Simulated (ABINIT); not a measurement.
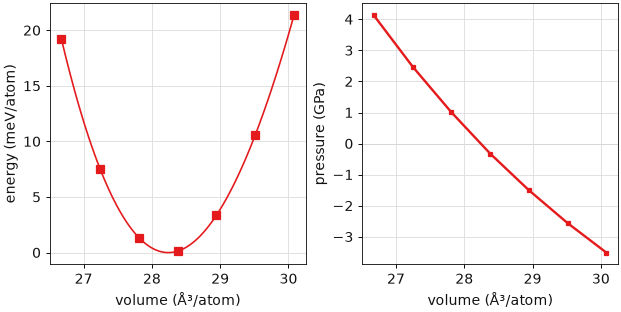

Plotted: energy and pressure against volume for Bi₂Se₃, space group R-3m (No. 166).

Cell as given: a = 9.840 Å, b = 9.840 Å, c = 9.840 Å, α = 24.30°, β = 24.30°, γ = 24.30°; 5 atoms.

Method: plane-wave DFT, no spin polarisation; energies at scaled volumes of the given cell, shape and fractions fixed, counted from the fit's minimum, third-order Birch-Murnaghan fit (ABINIT 10.8.3). Level: PBEsol.

- k mesh: 8×8×8
- occupations: Fermi–Dirac
- smearing width: 0.05 eV
- potentials: JTH PAW PBE v2.0
- wave cutoff: 598.7 eV
- program settings: ecut fine grid 1197.3 eV

Give the values behind the plot as a table.

```tsv
volume (Å³/atom)	energy (meV/atom)	pressure (GPa)
26.68	19.21	4.13
27.24	7.51	2.48
27.81	1.34	1.01
28.38	0.13	-0.32
28.95	3.37	-1.50
29.51	10.57	-2.56
30.08	21.34	-3.51
```

Limits of the calculation: pressures at fixed basis lie under the slope of the energies; spin-orbit coupling left out, heavy elements; shape and atomic fractions are frozen while scaling, which makes layered, chain and framework solids too stiff.
